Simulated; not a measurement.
Mo: single-point calculation

- system: Mo (P6₃/mmc, 2 atoms in the cell)
- method: DFT r2SCAN, scalar-relativistic, plane waves, PAW, no spin polarisation

The structure was made by swapping elements on the sites of another compound; it need not be a known phase. It belongs to a series of runs on one base structure; here: Ru -> Mo on all its sites. Figures and captions count atoms from 1; the log counts them from 0 in places.

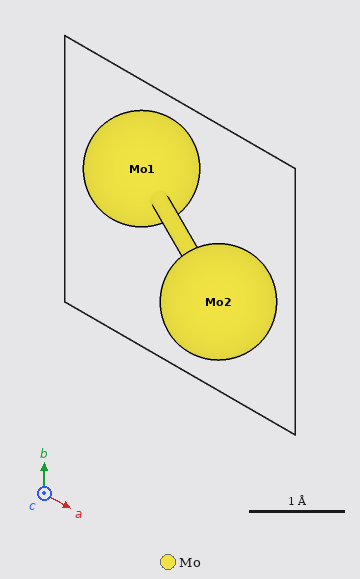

**Figure 1.** The structure as given in the input (ball-and-stick view of the cell of the calculation, along the c axis; atoms are numbered from 1 in the order of the input). An atom can appear more than once, as a periodic image.

### Input file
```yaml
crystal:
  lattice:
    - [2.8031451152, 0.0, 0.0]
    - [-1.4015725576, 2.4275948803, 0.0]
    - [0.0, 0.0, 4.4247628419]
  atoms:
    - { symbol: Mo, position: [0.3333333333, 0.6666666667, 0.25] }
    - { symbol: Mo, position: [0.6666666667, 0.3333333333, 0.75] }
basis:
  ecutwfc: 500
kpoints:
  mp_grid: { grid: [6, 6, 4] }
hamiltonian:
  xc: r2scan
scf:
  occupations: { method: gaussian, width: 0.1 }
output:
  forces: true
  stress: true
  eigenvalues: true
```

Launched with:
```bash
dft run input.yaml --threads 1 --pin off --max-ram 2560MiB --backend cpu --events-out ev --progress --plain --runs-dir out
```

### Log
```
Engine: dft, x86_64-unknown-linux-gnu
Pseudopotentials: kind: paw
Pseudopotential: Mo, paw, valence charge 14, recommended cutoff 500 eV (meta_gga), Mo.paw
Functional definition: r2SCAN
  parameter k0 = 0.174
  parameter k1 = 0.065
  parameter a1 = 4.9479
  exchange = r2scan_x(k0 = k0, k1 = k1, a1 = a1)
  correlation = r2scan_c
Crystal: 2 atoms, lattice volume = 30.110 Å³
Basis set: ecut = 500 eV, 761 PW (Γ), exchange–correlation on 96×96×144 points (64 copies of the dense FFT grid, shifted against one another)
Bands: 18, of which v1, the nominal top of the filled ones, is band 14 counted from 1 (13 counted from 0)
Symmetry: 24 space group operations
Space group: P63/mmc (ITA 194), of the structure as read, at distance tolerance 3.1e-5 Å
k-points: 21 of 144
Non-local potential: Mo, projectors of the file, l = 0: 3, l = 1: 2, l = 2: 2, l = 3: 1
PAW form: soft (Blöchl's): semilocal exchange-correlation on the pseudo side does not see the compensation charge
PAW frozen core: Mo, regenerated for the run's functional (the file was generated under x = pbe(κ = 0.804, μ = 0.2195149727645171), c = pbe(β = 0.06672455060314922))
PAW one-centre angular grid: Mo, 590 points (default); XC on 160 Gauss nodes
Initial density: superposition of atomic densities (neutral atoms: chi_scale 0, normalization atom), corrected by the library's trained network
Initial wavefunctions: pseudopotential atomic-orbital guess
Functional: x = r2scan, c = r2scan; τ floored in thin density (d = 2e-4 eV/Å³)
SCF iter   1: F=—  HF=-9934.013809 eV  |F-HF|=—  |Δ(HF+E_count)|=         —  Δρ=1.13e-2  dr2=1.37e-2  dr2_τ=2.32e-2  ethr=1.77e-3  ⟨swp⟩=5.1  Hψ=1752  notcnv=0
preconditioner: auto → none  [metal: Δε(μ)=0.069 eV  Ē_g=4.926 eV  σ=0.100 eV  W_gap=0.36  n_scr=8 (ndim 8)  ℏωp=23.4 eV  f_vac=0.000  D(μ)=2.07/eV (n_scr^D=22)  sad-step TF]
SCF iter   2: F=—  HF=-9934.020636 eV  |F-HF|=—  |Δ(HF+E_count)|=   6.83e-3  Δρ=6.76e-3  dr2=5.16e-3  dr2_τ=2.66e-4  ethr=4.88e-5  ⟨swp⟩=1.3  Hψ=564  notcnv=0
SCF iter   3: F=—  HF=-9934.021664 eV  |F-HF|=—  |Δ(HF+E_count)|=   1.03e-3  Δρ=6.24e-4  dr2=7.16e-5  dr2_τ=2.24e-5  ethr=1.84e-5  ⟨swp⟩=2.6  Hψ=630  notcnv=0
SCF iter   4: F=—  HF=-9934.021666 eV  |F-HF|=—  |Δ(HF+E_count)|=   1.16e-6  Δρ=2.13e-4  dr2=7.30e-6  dr2_τ=2.11e-6  ethr=2.56e-7  ⟨swp⟩=2.0  Hψ=669  notcnv=0
SCF iter   5: F=—  HF=-9934.021668 eV  |F-HF|=—  |Δ(HF+E_count)|=   2.05e-6  Δρ=6.13e-5  dr2=6.17e-7  dr2_τ=1.72e-7  ethr=2.61e-8  ⟨swp⟩=2.0  Hψ=626  notcnv=0
SCF iter   6: F=-9934.021668 eV  HF=-9934.021668 eV  |F-HF|=3.57e-8  |Δ(HF+E_count)|=   3.68e-8  Δρ=1.56e-5  dr2=2.89e-8  dr2_τ=6.65e-9  ethr=3.57e-10  ⟨swp⟩=5.1  Hψ=1662  notcnv=0
SCF 1 converged in 6 iterations: F = -9934.021668 eV  dr2 = 2.89e-8
  greatest PAW one-centre occupation: 0.997 electrons in one spin orbital (limit 2), on the Mo atom at site 1 (counted from 0), in its partial waves of l = 0
```

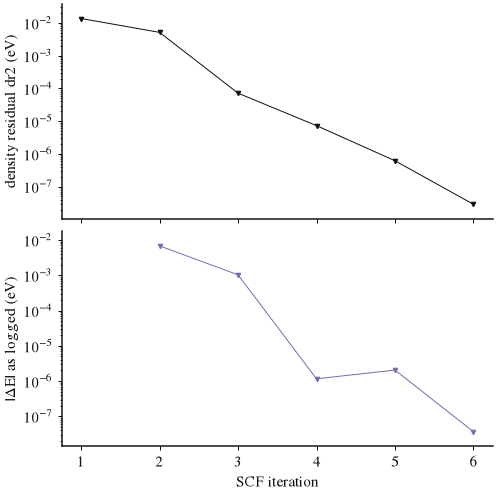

**Figure 2.** Convergence of the self-consistent field: density residual dr2 and size of the energy change against the SCF iteration. The residual falls at every step.

```
SCF converged after 6 iterations
Free energy (F): -9934.021668 eV
Harris-Foulkes:  -9934.021668 eV  (|F-HF|=3.57e-8)
Internal energy: -9934.011008 eV  (E = F + TS)
E sigma→0 (E₀):  -9934.016338 eV
Entropy (-TS):   -0.010659 eV (-5.330 meV/atom)
Fermi energy:    21.598349 eV
--- Per-component energies (eV) ---
  E_band       = -105.128895
  E_kinetic    = 885.703405
  E_local      = -1517.505624  (includes V_loc(G=0)·N_el)
  E_nonlocal   = 287.279370
  E_hartree    = 505.127548
  E_xc         = -358.045772
  E_vxc        = -514.622286  (∫ρ·V_xc dr)
  E_paw        = -6435.507041  (= ΣΔE_a)
  E_vpaw       = -290.628721  (= ΣTr[D̂ρ^β])
  E_aug_tail   = 0.000006  (compensation charges beyond the density's cutoff)
  E_vtau       = 34.389218  (kinetic-family band-sum trace: ∫τ·v_τ [+ j·A + Jᵃ·Aᵃ] dr)
  E_ewald      = -3300.620493
  E_core_change = -0.442407  (= ΣΔE_core)
  E_smearing   = -0.010659  (= −TS)
  E_closure    = -0.000000  (closes the sum)
  Σ components = -9934.021668   (vs F -9934.021668, Δ=0.00e0)
--- Forces (eV/Å), atoms counted from 1 ---
  atom   1  Mo     0.00000000    -0.00000000     0.00000000
  atom   2  Mo     0.00000000     0.00000000     0.00000000
  max |Σ_I F_I| component: 9.25e-18 eV/Å
--- Stress (GPa, compression-positive) ---
       13.176536       0.000000      -0.000000
        0.000000      13.176536      -0.000000
       -0.000000      -0.000000      12.023943
  P = ⅓ Tr σ = 12.7923 GPa (127.923 kbar)
--- Band table (eV; the first three rows and the last of 21) ---
  k-point 0: bands = ["-41.0599", "-40.7003", "-15.1651", "-13.7597", "-13.7597", "-13.5027", "-13.5027", "-13.3543", "14.2781", "16.3401", "20.7479", "20.7479", "21.1114", "21.6391", "21.6391", "22.3378", "22.3378", "23.7414"]
  k-point 1: bands = ["-41.0086", "-40.7543", "-14.9163", "-13.7225", "-13.7225", "-13.6382", "-13.5408", "-13.5408", "14.9918", "16.5434", "20.4875", "20.4875", "20.6878", "21.1939", "21.1939", "22.1683", "23.2720", "23.2720"]
  k-point 2: bands = ["-40.8828", "-40.8828", "-14.2946", "-14.2946", "-13.6321", "-13.6321", "-13.6321", "-13.6321", "16.3704", "16.3704", "20.3926", "20.3926", "20.5812", "20.5812", "20.5812", "20.5812", "24.7739", "24.7739"]
  k-point 20: bands = ["-40.6711", "-40.6711", "-14.8379", "-14.8379", "-14.4525", "-14.4525", "-13.6806", "-13.6806", "18.1752", "18.1752", "18.6253", "18.6253", "20.3863", "20.3863", "22.4235", "22.4235", "25.4989", "25.4989"]
```

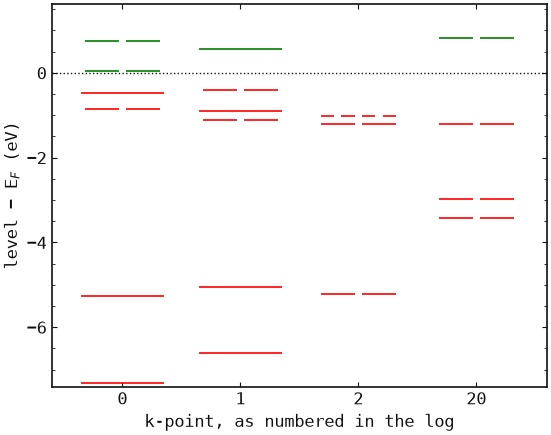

**Figure 3.** Kohn–Sham levels near the Fermi level (dotted) at the few k-points that the log prints; levels within 0.02 eV of each other stand side by side. The system is metallic on the full mesh.

### Results in brief

- outcome: converged
- space group (tolerance 0.01 Å): P6₃/mmc (194)
- electrons treated: 28
- free energy: −9934.0217 eV
- Fermi energy: 21.598 eV
- gap on the k-point mesh: none (metallic)
- pressure: 12.79 GPa
- largest force (length of the vector): under 0.001 eV/Å
- hardware: 1 thread of Intel Xeon @ 2.50GHz (Skylake/Cascade Lake), 189 GiB of memory available, shared host
- wall time: 2.8 s
- peak memory: 0.38 GiB

### Remarks

The cell is under a pressure of 12.8 GPa at this level, so it is not at its volume of zero pressure.
